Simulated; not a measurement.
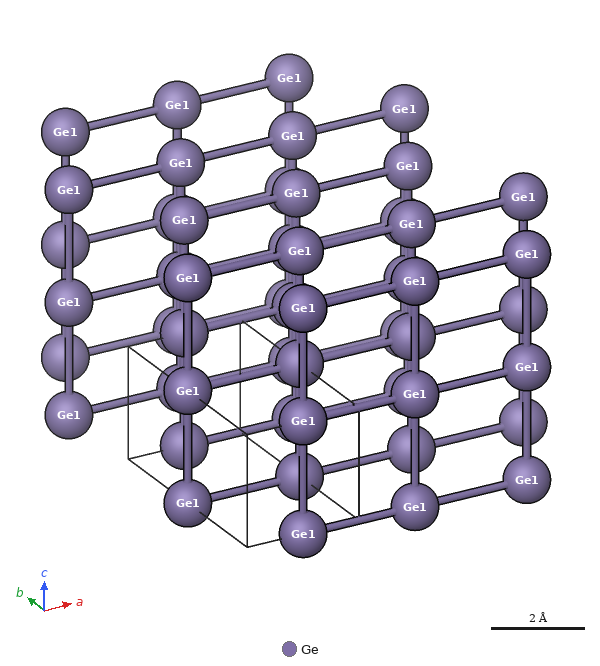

The starting point is a symmetric starting cell of Ge. The picture is a ball-and-stick view of the conventional cell (2 times the calculation's cell), repeated 3 × 2 × 2 with one cell outlined, seen from a free direction. Lengths and directions refer to the drawn axes.

The calculation used an electronic-structure code, DFT PBEsol, scalar-relativistic, plane waves, PAW. (plane-wave cutoff 420 eV; k-point mesh 16 × 16 × 16; occupations gaussian; smearing width 0.1 eV; no spin polarisation)

The variant: The cell is strained by +4.7 % along c, +4.5 % along a, +3.1 % along b (volume +12.8 %), the atoms keeping their fractional coordinates. No relaxation follows. The starting cell wasn't computed here and needn't be at equilibrium, so the pressure needn't be due to the change alone.

What is the effect?

Some distances before and after: Ge–Ge 2.794 → 2.921 Å, Ge–Ge 2.698 → 2.825 Å. The space group stays Cmmm (No. 65). The pressure is −9.4 GPa (not all of it need come from the change, since the unchanged cell can be under pressure at this level too). The principal stresses (compression positive) are −9.2 GPa along a, −9.3 GPa along b, −9.7 GPa along c. All forces vanish by symmetry.

Drawn alike, the variant:

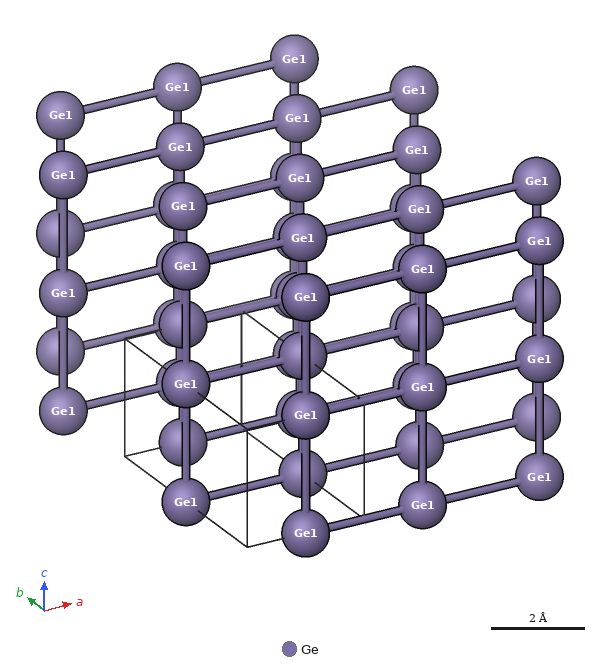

Cost: the PBEsol single point behind this took 6 s of wall time on one thread (processor not recorded). The command was `dft run input.yaml --threads 1 --pin off --max-ram 1331MiB --backend cpu --events-out ev --progress --plain --runs-dir out`. The program was a development build.
